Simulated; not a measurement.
Band-structure calculation of AlCu₄ (part 2 of 2)

Continued. System: AlCu₄ (P2₁3, 20 atoms in the cell). Method: DFT PBEsol, scalar-relativistic, plane waves, PAW, no spin polarisation; cutoff 420 eV, 6×6×6 k-mesh, Gaussian smearing of 0.1 eV. The structure derives from a Materials Project entry.

Geometry of the input (Å; fractional positions):
```
6.2247  0.0000  0.0000
0.0000  6.2247  0.0000
0.0000  0.0000  6.2247
Al 0.4398  0.9398  0.5602
Al 0.9398  0.5602  0.4398
Al 0.5602  0.4398  0.9398
Al 0.0602  0.0602  0.0602
Cu 0.8088  0.3088  0.1912
Cu 0.3088  0.1912  0.8088
Cu 0.1912  0.8088  0.3088
Cu 0.6912  0.6912  0.6912
Cu 0.0472  0.8754  0.7008
Cu 0.2992  0.5472  0.6246
Cu 0.3754  0.7992  0.9528
Cu 0.5472  0.6246  0.2992
Cu 0.7992  0.9528  0.3754
Cu 0.8754  0.7008  0.0472
Cu 0.9528  0.3754  0.7992
Cu 0.7008  0.0472  0.8754
Cu 0.6246  0.2992  0.5472
Cu 0.4528  0.1246  0.2008
Cu 0.2008  0.4528  0.1246
Cu 0.1246  0.2008  0.4528
```

**Output, continued**
```
  k-point 1: bands = ["-97.7273", "-97.7272", "-97.7272", "-97.7272", "-97.1811", "-97.1781", "-97.1775", "-97.1774", "-97.1768", "-97.1768", "-97.1762", "-97.1749", "-97.1748", "-97.1744", "-97.1739", "-97.1739", "-55.2913", "-55.2912", "-55.2911", "-55.2908", "-55.2907", "-55.2907", "-55.2905", "-55.2904", "-55.1527", "-55.1524", "-55.1523", "-55.1522", "-54.7730", "-54.7725", "-54.7723", "-54.7695", "-54.7658", "-54.7654", "-54.7644", "-54.7641", "-54.7634", "-54.7551", "-54.7548", "-54.7547",
      "-54.7279", "-54.7270", "-54.7261", "-54.7235", "-54.7163", "-54.7146", "-54.7131", "-54.7090", "-54.7087", "-54.7066", "-54.7058", "-54.7057", "-54.6376", "-54.6362", "-54.6302", "-54.6287", "-54.6144", "-54.6137", "-54.6109", "-54.6033", "-54.6032", "-54.5994", "-54.5972", "-54.5957", "4.9978", "7.3329", "8.0679", "8.2708", "8.7729", "8.9366", "9.4325", "9.7578", "9.9763", "10.1478", "10.2214", "10.4067", "10.4256", "10.4700", "10.5453", "10.6841",
      "10.7715", "10.7742", "10.8369", "11.0457", "11.0605", "11.0710", "11.1454", "11.1476", "11.1883", "11.2567", "11.2841", "11.2841", "11.3468", "11.3596", "11.3989", "11.4157", "11.4281", "11.4956", "11.5089", "11.5310", "11.5886", "11.6297", "11.7228", "11.7453", "11.7636", "11.8232", "11.8897", "11.9257", "11.9649", "12.0074", "12.0301", "12.0463", "12.0688", "12.1320", "12.1781", "12.2042", "12.2051", "12.3056", "12.3144", "12.3491",
      "12.3540", "12.3837", "12.4017", "12.5033", "12.5223", "12.6434", "12.6451", "12.6694", "12.6860", "12.7317", "12.7360", "12.7520", "12.7912", "12.8108", "12.8285", "12.8416", "12.8537", "12.9174", "12.9395", "12.9444", "13.0286", "13.0545", "13.0752", "13.0963", "13.1043", "13.2318", "13.2719", "13.3161", "13.3641", "13.3733", "13.5267", "13.8743", "14.0111", "14.2862", "14.3376", "14.5511", "14.5906", "14.9381", "15.0789", "15.4724",
      "15.5239", "16.1338", "16.5517", "17.6014", "17.7797", "17.8239", "18.3058", "19.2234", "19.5567", "19.5809", "20.2350", "20.6916", "22.2655", "22.3042", "22.3785", "22.4077", "23.0148", "23.2774", "23.2852", "23.5081", "23.8434", "24.0471", "24.2861", "24.6022", "24.6256", "24.7789", "25.1221", "25.3359", "25.3621", "25.7383", "25.8738", "25.8740", "26.3533", "26.5956", "26.7010", "26.7240", "27.0643", "27.3302", "27.4471", "27.5817",
      "27.6777", "27.7632", "28.1138", "28.2470", "28.2907", "28.4508", "28.6530", "28.8200"]
  k-point 2: bands = ["-97.7273", "-97.7272", "-97.7272", "-97.7272", "-97.1806", "-97.1790", "-97.1776", "-97.1775", "-97.1767", "-97.1764", "-97.1760", "-97.1753", "-97.1748", "-97.1741", "-97.1741", "-97.1739", "-55.2913", "-55.2911", "-55.2911", "-55.2910", "-55.2908", "-55.2907", "-55.2904", "-55.2903", "-55.1526", "-55.1525", "-55.1522", "-55.1522", "-54.7731", "-54.7724", "-54.7721", "-54.7713", "-54.7654", "-54.7649", "-54.7646", "-54.7642", "-54.7607", "-54.7563", "-54.7549", "-54.7548",
      "-54.7279", "-54.7267", "-54.7254", "-54.7251", "-54.7167", "-54.7147", "-54.7115", "-54.7094", "-54.7089", "-54.7073", "-54.7055", "-54.7055", "-54.6392", "-54.6385", "-54.6261", "-54.6247", "-54.6168", "-54.6163", "-54.6088", "-54.6041", "-54.6031", "-54.6013", "-54.5964", "-54.5950", "5.3198", "6.5374", "8.2554", "8.4201", "8.9890", "9.0288", "9.3794", "9.8064", "9.8764", "9.9092", "10.0786", "10.1963", "10.3670", "10.5326", "10.5617", "10.6859",
      "10.8794", "10.9016", "10.9514", "11.0318", "11.0320", "11.0663", "11.0928", "11.1075", "11.1572", "11.1770", "11.2131", "11.2525", "11.3647", "11.3651", "11.4178", "11.4833", "11.5168", "11.5221", "11.5396", "11.5496", "11.6052", "11.6461", "11.7237", "11.8072", "11.8092", "11.8632", "11.8685", "11.9282", "11.9319", "11.9534", "12.0281", "12.0515", "12.0703", "12.1130", "12.1392", "12.1615", "12.1684", "12.3010", "12.3461", "12.3528",
      "12.3799", "12.4104", "12.5106", "12.5371", "12.5899", "12.6004", "12.6355", "12.6630", "12.6917", "12.7392", "12.7465", "12.7703", "12.8008", "12.8249", "12.8350", "12.8461", "12.8942", "12.8954", "12.9586", "12.9730", "12.9973", "13.0190", "13.1255", "13.1344", "13.1495", "13.1823", "13.2456", "13.2686", "13.3221", "13.3834", "13.5506", "13.6534", "13.8560", "13.9224", "14.1925", "14.5625", "14.6029", "14.9317", "15.0896", "16.1408",
      "16.1987", "16.5866", "16.9034", "16.9748", "17.8571", "18.2392", "18.4218", "18.6976", "20.4242", "20.6426", "20.7902", "21.3201", "21.4371", "21.6062", "21.7452", "21.9127", "22.5067", "22.6617", "22.8093", "22.8684", "23.0690", "23.3821", "23.7874", "23.9187", "24.5869", "24.7843", "24.9080", "24.9274", "25.4442", "25.5596", "25.7746", "25.8740", "25.9828", "26.3161", "26.4400", "26.4634", "26.8296", "26.8312", "27.3986", "27.4685",
      "27.7144", "28.1021", "28.2923", "28.3007", "28.5555", "28.8753", "28.9622", "29.1115"]
  k-point 23: bands = ["-97.7272", "-97.7272", "-97.7272", "-97.7272", "-97.1788", "-97.1788", "-97.1788", "-97.1788", "-97.1763", "-97.1763", "-97.1763", "-97.1763", "-97.1739", "-97.1739", "-97.1739", "-97.1739", "-55.2911", "-55.2911", "-55.2911", "-55.2911", "-55.2906", "-55.2906", "-55.2906", "-55.2906", "-55.1524", "-55.1524", "-55.1524", "-55.1524", "-54.7724", "-54.7724", "-54.7724", "-54.7724", "-54.7643", "-54.7643", "-54.7643", "-54.7643", "-54.7569", "-54.7569", "-54.7569", "-54.7569",
      "-54.7274", "-54.7274", "-54.7274", "-54.7274", "-54.7097", "-54.7097", "-54.7097", "-54.7097", "-54.7092", "-54.7092", "-54.7092", "-54.7092", "-54.6347", "-54.6347", "-54.6347", "-54.6347", "-54.6051", "-54.6051", "-54.6051", "-54.6051", "-54.6027", "-54.6027", "-54.6027", "-54.6027", "7.2064", "7.2064", "7.2064", "7.2064", "8.2367", "8.2367", "8.2367", "8.2367", "10.3522", "10.3522", "10.3522", "10.3522", "10.5329", "10.5329", "10.5329", "10.5329",
      "10.8730", "10.8730", "10.8730", "10.8730", "11.1756", "11.1756", "11.1756", "11.1756", "11.2605", "11.2605", "11.2605", "11.2605", "11.4118", "11.4118", "11.4118", "11.4118", "11.6323", "11.6323", "11.6323", "11.6323", "11.8209", "11.8209", "11.8209", "11.8209", "11.8490", "11.8490", "11.8490", "11.8490", "12.0281", "12.0281", "12.0281", "12.0281", "12.1769", "12.1769", "12.1769", "12.1769", "12.3354", "12.3354", "12.3354", "12.3354",
      "12.4311", "12.4311", "12.4311", "12.4311", "12.5609", "12.5609", "12.5609", "12.5609", "12.6817", "12.6817", "12.6817", "12.6817", "12.8187", "12.8187", "12.8187", "12.8187", "12.8947", "12.8947", "12.8947", "12.8947", "13.0260", "13.0260", "13.0260", "13.0260", "13.1532", "13.1532", "13.1532", "13.1532", "13.3623", "13.3623", "13.3623", "13.3623", "15.5861", "15.5861", "15.5861", "15.5861", "15.8948", "15.8948", "15.8948", "15.8948",
      "17.5694", "17.5694", "17.5694", "17.5694", "18.0318", "18.0318", "18.0318", "18.0318", "19.0465", "19.0465", "19.0465", "19.0465", "19.1954", "19.1954", "19.1954", "19.1954", "23.4949", "23.4949", "23.4949", "23.4949", "24.1424", "24.1424", "24.1424", "24.1424", "24.5764", "24.5764", "24.5764", "24.5764", "25.4348", "25.4348", "25.4348", "25.4348", "25.4883", "25.4883", "25.4883", "25.4883", "25.8136", "25.8136", "25.8136", "25.8136",
      "30.3350", "30.3350", "30.3350", "30.3350", "31.0787", "31.0787", "31.0787", "31.0787"]
--- Löwdin populations: 20 sites ---
  site symbol       q [e]
     0     Al      4.1361
     1     Al      4.1361
     2     Al      4.1361
     3     Al      4.1361
     4     Cu     18.5362
     5     Cu     18.5362
     6     Cu     18.5362
     7     Cu     18.5362
     8     Cu     18.5764
     9     Cu     18.5764
    10     Cu     18.5764
    11     Cu     18.5764
    12     Cu     18.5764
    13     Cu     18.5764
    14     Cu     18.5764
    15     Cu     18.5764
    16     Cu     18.5764
    17     Cu     18.5764
    18     Cu     18.5764
    19     Cu     18.5764
  spilling = 0.007577 (of n_electrons = 316.000000)
```

**File populations.tsv**
```
# site	symbol	l	j	q
# orbitals = lowdin
# n_electrons = 316.000000
# spilling = 0.007577
0	Al	0_3S	-	1.181258
0	Al	1_3P	-	2.954866
1	Al	0_3S	-	1.181258
1	Al	1_3P	-	2.954866
2	Al	0_3S	-	1.181258
2	Al	1_3P	-	2.954866
3	Al	0_3S	-	1.181258
3	Al	1_3P	-	2.954866
4	Cu	0_3S	-	1.986815
4	Cu	0_4S	-	0.806845
4	Cu	1_3P	-	5.996318
4	Cu	2_3D	-	9.746205
5	Cu	0_3S	-	1.986815
5	Cu	0_4S	-	0.806845
5	Cu	1_3P	-	5.996318
5	Cu	2_3D	-	9.746205
6	Cu	0_3S	-	1.986815
6	Cu	0_4S	-	0.806845
6	Cu	1_3P	-	5.996318
6	Cu	2_3D	-	9.746205
7	Cu	0_3S	-	1.986815
7	Cu	0_4S	-	0.806845
7	Cu	1_3P	-	5.996318
7	Cu	2_3D	-	9.746205
8	Cu	0_3S	-	1.992297
8	Cu	0_4S	-	0.818704
8	Cu	1_3P	-	5.998123
8	Cu	2_3D	-	9.767245
9	Cu	0_3S	-	1.992297
9	Cu	0_4S	-	0.818704
9	Cu	1_3P	-	5.998123
9	Cu	2_3D	-	9.767245
10	Cu	0_3S	-	1.992297
10	Cu	0_4S	-	0.818704
10	Cu	1_3P	-	5.998123
10	Cu	2_3D	-	9.767245
11	Cu	0_3S	-	1.992297
11	Cu	0_4S	-	0.818704
11	Cu	1_3P	-	5.998123
11	Cu	2_3D	-	9.767245
12	Cu	0_3S	-	1.992297
12	Cu	0_4S	-	0.818704
12	Cu	1_3P	-	5.998123
12	Cu	2_3D	-	9.767245
13	Cu	0_3S	-	1.992297
13	Cu	0_4S	-	0.818704
13	Cu	1_3P	-	5.998123
13	Cu	2_3D	-	9.767245
14	Cu	0_3S	-	1.992297
14	Cu	0_4S	-	0.818704
14	Cu	1_3P	-	5.998123
14	Cu	2_3D	-	9.767245
15	Cu	0_3S	-	1.992297
15	Cu	0_4S	-	0.818704
15	Cu	1_3P	-	5.998123
15	Cu	2_3D	-	9.767245
16	Cu	0_3S	-	1.992297
16	Cu	0_4S	-	0.818704
16	Cu	1_3P	-	5.998123
16	Cu	2_3D	-	9.767245
17	Cu	0_3S	-	1.992297
17	Cu	0_4S	-	0.818704
17	Cu	1_3P	-	5.998123
17	Cu	2_3D	-	9.767245
18	Cu	0_3S	-	1.992297
18	Cu	0_4S	-	0.818704
18	Cu	1_3P	-	5.998123
18	Cu	2_3D	-	9.767245
19	Cu	0_3S	-	1.992297
19	Cu	0_4S	-	0.818704
19	Cu	1_3P	-	5.998123
19	Cu	2_3D	-	9.767245
```

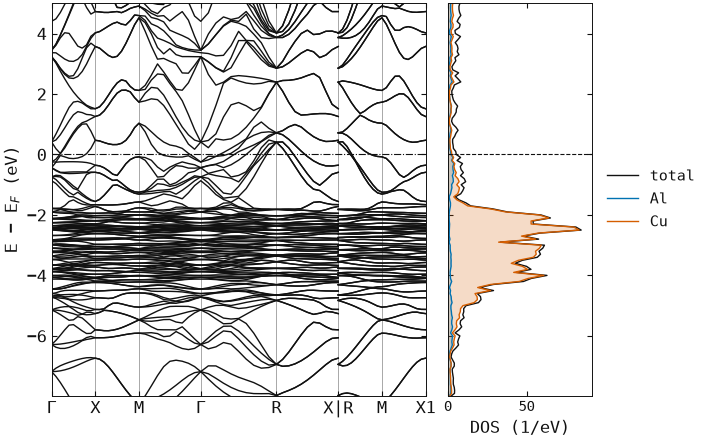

Figure 1. Band structure along Γ–X–M–Γ–R–X|R–M–X1 and density of states (projected on Löwdin-orthogonalised atomic shells), with energies from the Fermi level. Bands cross the Fermi level: a metal at this level of theory.

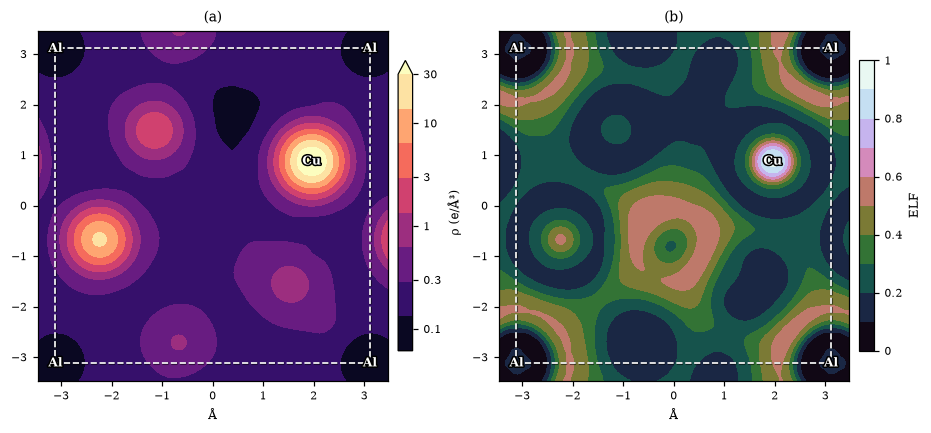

Figure 2. (a) valence pseudo-density; (b) electron localisation function on the (100) plane of the conventional cell. Atoms in the plane: Al and Cu. Al–Cu (2.52 Å): ρ at the midpoint is about 0.29 e/Å³; the ELF is about 0.40 at the midpoint (metallic bonding. Away from the nuclei the density in this plane falls to 0.1 e/Å³ at its lowest. The strong features right at Cu lie inside the PAW spheres (semicore, d or f shells) and say nothing about bonding. In a PAW calculation such maps are meaningful between the atoms, not at the nuclei.

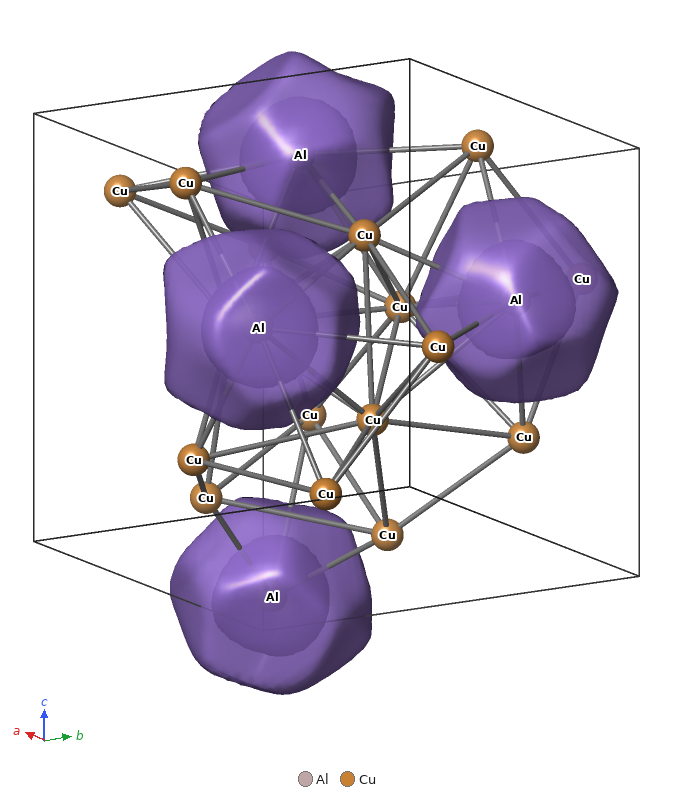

Figure 3. Isosurface of the electron localisation function at 0.4 (purple), seen at an oblique angle. Core shells and regions of very low density are left out. Sticks mark near contacts. The outline is the cell set on symmetry axes. Values along some short contacts: Al–Cu (2.35 Å): the ELF is about 0.40 at the midpoint, as expected for metallic bonding. Cu–Cu (2.50 Å): the ELF is about 0.25 at the midpoint (no shared electron pair).

**Summary**

```tsv
quantity	value
outcome	converged
space group (tolerance 0.01 Å)	P2₁3 (198)
electrons treated	316
free energy	−107520.9295 eV
Fermi energy	15.179 eV
gap on the k-point mesh	none (metallic)
pressure	0.00 GPa
largest force (length of the vector)	0.001 eV/Å
wall time	93 s (CPU time 6.1 min)
peak memory	3.1 GiB
```
